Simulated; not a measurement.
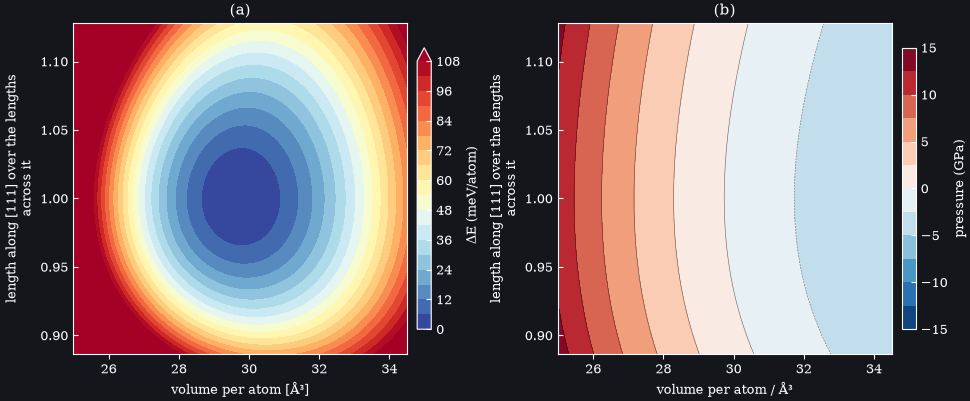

CdSe (F-43m, No. 216; 2 atoms in the cell). The energy is mapped over volume and the cell's shape. The first coordinate is: volume per atom; the second: length along [111] over the lengths across it, relative to the cubic cell. Nothing is relaxed (fractional coordinates fixed). The scan uses a 7 × 7 grid. Points are written as (first, second). Energies are in meV/atom, from the lowest grid point. Method: DFT PBE, scalar-relativistic, plane waves, PAW. Settings: cutoff 420 eV, k-mesh 10×10×10, gaussian smearing 0.05 eV, no spin polarisation.

Panel (a) is the energy; panel (b) is the computed pressure, in GPa.

In the figure: filled contours, one colour for all values above the top of the scale. Between grid points the surface is interpolated.

Question: How does the pressure vary over the map, and what is it at the lowest grid point?

Answer: It runs from −4.7 GPa at (34.51 Å³, 1.000) to 13.7 GPa at (24.99 Å³, 0.886). At the lowest grid point, (29.75 Å³, 1.000), it is 0.0 GPa. The pressure is minus the slope of the energy with volume, so it vanishes at the true minimum, which need not be a grid point.

```
second ↓, first →  24.99  26.57  28.16  29.75  31.33  32.92  34.51
            1.128   13.3    7.9    4.0    1.0   −1.2   −2.8   −4.0
            1.084   12.5    7.2    3.3    0.5   −1.7   −3.2   −4.4
            1.041   11.9    6.7    2.9    0.1   −2.0   −3.5   −4.6
            1.000   11.7    6.5    2.8    0.0   −2.1   −3.6   −4.7
            0.961   11.9    6.7    2.9    0.1   −2.0   −3.5   −4.6
            0.923   12.6    7.3    3.4    0.5   −1.6   −3.2   −4.3
            0.886   13.7    8.3    4.2    1.2   −1.0   −2.6   −3.9
```

Time and hardware: the run behind this (2 atoms in its input) took 4.3 min of wall time on one thread of Intel Xeon 6975P-C (Granite Rapids). Command: `dft run input.yaml --threads 1 --pin off --max-ram 2048MiB --backend cpu --events-out ev --progress --plain --runs-dir out`. The host was shared, so the time is rough. The program was a development build.
